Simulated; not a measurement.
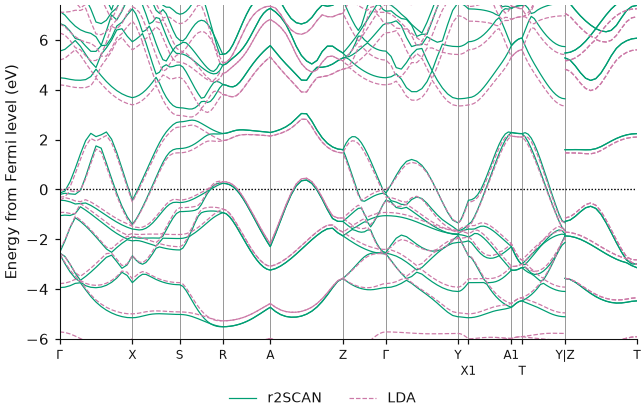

Band structures of HgTe, space group Cmcm, 4 atoms in the primitive cell (a = 4.58 Å, b = 4.58 Å, c = 5.80 Å, α = 90.00°, β = 90.00°, γ = 98.40°), by two methods on the same cell. Each is counted from its own Fermi level.

Q: What changes from one method to the other?

A: Both give a metal. Levels within 1 eV of the Fermi level in either run differ by 0.10 eV on average and by 0.21 eV at most (between Γ and X). Filled levels 1 to 5 eV under it lie 0.11 eV deeper on average in r2SCAN than in LDA.

Settings. r2SCAN: built-in PAW, no spin polarisation, no spin-orbit coupling, 6×6×5 k mesh, 500 eV cutoff, Fermi-Dirac smearing of 0.05 eV. LDA: built-in PAW, no spin polarisation, no spin-orbit coupling, 6×6×5 k mesh, 420 eV cutoff, Fermi-Dirac smearing of 0.05 eV.

In reduced coordinates of the cell that was run, X is (0.436, 0.436, 0), S is (0, 0.5, 0), R is (0, 0.5, 0.5), A is (0.436, 0.436, 0.5), Z is (0, 0, 0.5), Y is (−0.5, 0.5, 0), X1 is (−0.436, 0.564, 0), A1 is (−0.436, 0.564, 0.5) and T is (−0.5, 0.5, 0.5). The cell is at −5 GPa in LDA and −1 GPa in r2SCAN. Spin-orbit coupling is left out, which matters for Hg and Te. The PAW data sets were made with another functional. The usual form of HgTe is zincblende.

Wall times with 4 atoms in the input: LDA band structure, 21 s; r2SCAN band structure, 32 s. They ran on 2 threads of Arm Neoverse V2. Launch command: `dft run input.yaml --threads 2 --pin off --max-ram 5632MiB --backend cpu --events-out ev --progress --plain --runs-dir out`. This isn't a like-for-like benchmark. The hosts were shared, so the times are rough. The program was a development build.
